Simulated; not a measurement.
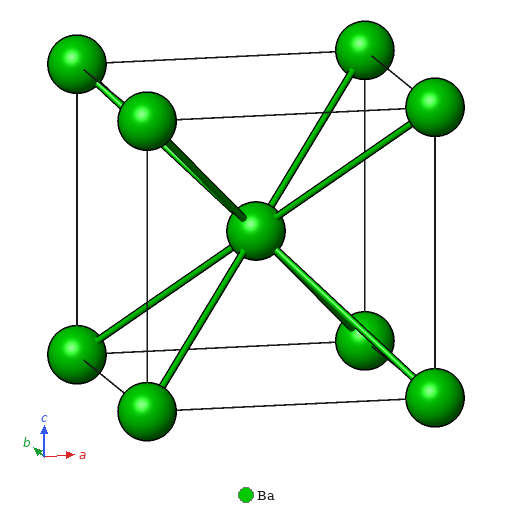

System: Ba, space group Im-3m (No. 229). The picture shows the conventional cell.

Starting cell:
```yaml
crystal:
  lattice:
    - [-2.50000, 2.50000, 2.50000]
    - [2.50000, -2.50000, 2.50000]
    - [2.50000, 2.50000, -2.50000]
  atoms:
    - { symbol: Ba, position: [0.00000, 0.00000, 0.00000] }
```

One of the inputs:
```
crystal:
  lattice:
    - [-2.5, 2.5, 2.5]
    - [2.5, -2.5, 2.5]
    - [2.5, 2.5, -2.5]
  atoms:
    - { symbol: Ba, position: [0.0, 0.0, 0.0] }
kpoints:
  mp_grid: { grid: [10, 10, 10] }
  band_path:
    path:
      - [0.0, 0.0, 0.0]
      - [0.5, -0.5, 0.5]
      - [0.0, 0.0, 0.5]
      - [0.0, 0.0, 0.0]
      - [0.25, 0.25, 0.25]
      - [0.5, -0.5, 0.5]
      - [0.25, 0.25, 0.25]
      - [0.0, 0.0, 0.5]
    npoints: 8
scf:
  occupations: { method: fermi_dirac, width: 0.05 }
hamiltonian:
  xc: pbesol
  pseudopotentials: { kind: all_electron, datasets: crystal }
output:
  forces: true
  stress: true
  eigenvalues: true
  efg: { contact_densities: true }
```

Run as:
```bash
dft run input.yaml --threads 1 --pin off --max-ram 3072MiB --backend cpu --events-out ev --progress --plain --runs-dir out
```

How it was computed, with an electronic-structure code: periodic Kohn-Sham DFT of a crystal at fixed atoms, scaled to the stated factor times the given cell; pressure positive in compression. Level: PBEsol.

| setting | value |
| --- | --- |
| method | all-electron PAW |
| relativity | scalar |
| k mesh | 10×10×10 |
| occupations | Fermi–Dirac |
| smearing width | 0.05 eV |
| nucleus | Gaussian |

V(given) is 62.50 Å³/atom.

What does the calculation give for the pressure against V/V(given)? The V/V(given) takes the values 0.94, 0.98, 1.00, 1.01, 1.04.

The pressure falls from −0.087 GPa at V/V(given) 0.94 to −0.877 GPa at 1.04.

```
V/V(given)  pressure (GPa)
      0.94          -0.087
      0.98          -0.444
      1.00          -0.601
      1.01          -0.674
      1.04          -0.877
```

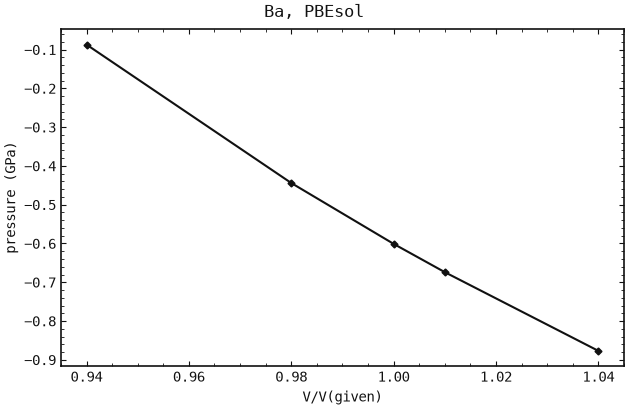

Note: no spin-orbit coupling on heavy atoms; the volumes run don't bracket the minimum of the energy, so any equilibrium value is extrapolated.

Timing: 5 timed runs behind this needed 2.9 to 5.1 s of wall time each (median 3.1 s), on one thread of Intel Xeon Platinum 8488C (Sapphire Rapids). The hosts were shared, and the program was a development build.
